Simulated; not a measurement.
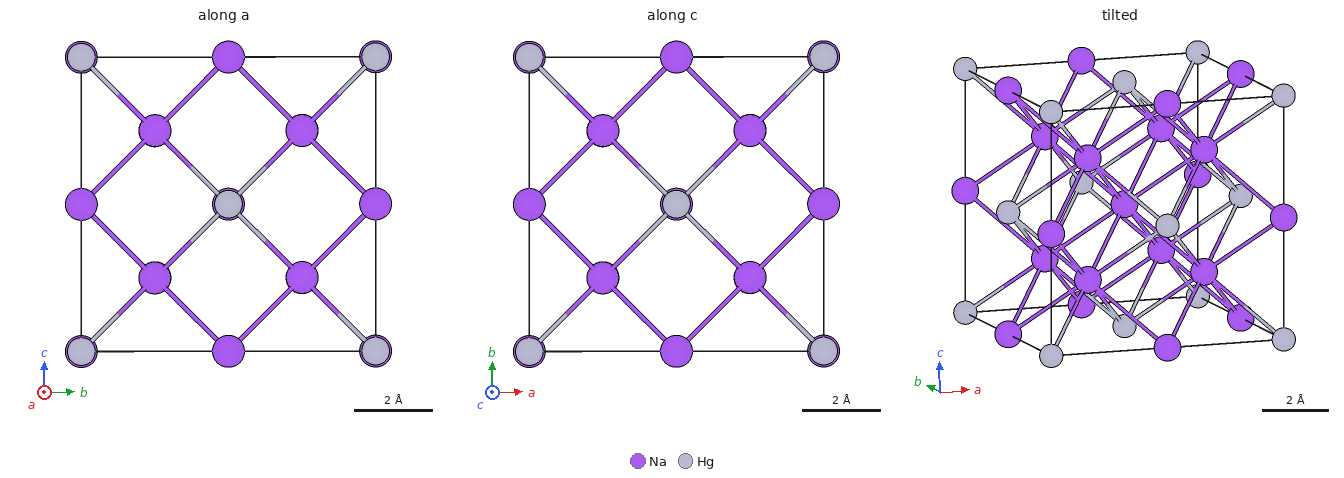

Structure drawing (ball-and-stick), viewed along the a axis, along the c axis and slightly off an axis. The drawn cell (a repeat of the simulation cell) is drawn as a box.

Bond cut-offs: Hg–Na up to 3.64 Å, Na–Na up to 3.69 Å (cut-off distances).

The composition is Na₃Hg.

Question: Describe the bonded network.

Answer: The bonds build a three-dimensional framework.

Question: What structure would it have without the distortion?

Answer: Strictly the space group is R-3m (No. 166, within 0.01 Å). It is a distorted form of a face-centred cubic structure, space group Fm-3m (No. 225) within 0.25 Å: D0₃ (BiF₃ or Fe₃Al type).

The cell started as a structure listed in the Materials Project. Earlier steps of the study may have refined or changed the cell and positions. It was set up as input for a calculation with the program.

The run behind this (4 atoms in its input, 2 SCF iterations) lasted 8.9 s of wall time on 2 threads (processor not recorded). The program was a development build.
